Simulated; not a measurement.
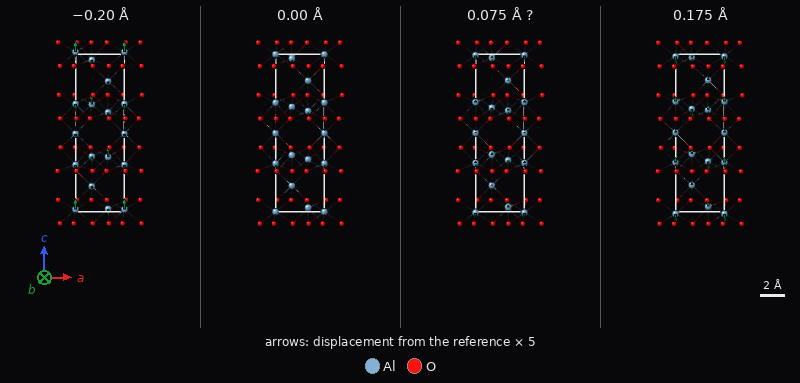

A scan of a crystal of Al2O3 (R-3): a normal mode at the zone centre is frozen in with the cell fixed, the amplitude being the largest displacement of an atom. Style: ball-and-stick. Shown: the conventional cell (3 times the calculation's cell), repeated 1 × 1 × 1 with one cell outlined, along the b axis. Green arrows: displacements from the reference. Lengths and directions refer to the drawn axes.

Method: DFT r2SCAN, scalar-relativistic, plane waves, PAW. (plane-wave cutoff 500 eV; k-point mesh 6 × 6 × 6; occupations gaussian; smearing width 0.05 eV; no spin polarisation). Energies (free energies at the smearing named) are counted from the relaxed crystal.

```
largest displacement (Å)  energy change (meV/cell)
                  −0.200                     271.4
                  −0.100                      67.9
                   0.000                       0.0
                   0.025                       4.2
                   0.050                      17.0
                   0.075                         ?
                   0.125                     106.0
                   0.150                     152.7
                   0.175                     207.8
```

Q: Fill in the missing row.

A: A straight line between the two neighbours gives 46.7 meV/cell. A cubic through the four nearest rows (0.025, 0.050, 0.125, 0.150) gives, with Lagrange weights, (−0.3000)(4.2) + (1.0000)(17.0) + (0.5000)(106.0) + (−0.2000)(152.7) = 38.2 meV/cell. The calculation gives 38.2 meV/cell, so the cubic is right to the digits shown and the straight line 8.5 meV/cell too high, as the curve bends upwards here.

The whole profile:

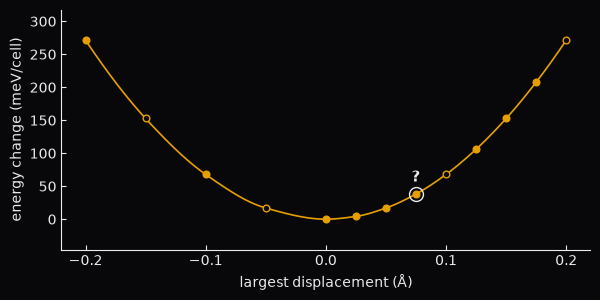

Wall-clock times, where recorded: r2SCAN single point (8 runs, 10 atoms), 9.8 to 17 s each; r2SCAN phonon run, 6.2 min. They ran on 2 threads of Arm Neoverse V2. Launch command: `dft run input.yaml --threads 2 --pin off --max-ram 5120MiB --backend cpu --events-out ev --progress --plain --runs-dir out`. Each time covers all that its run computed. The hosts were shared, so the times are rough. The program was a development build.
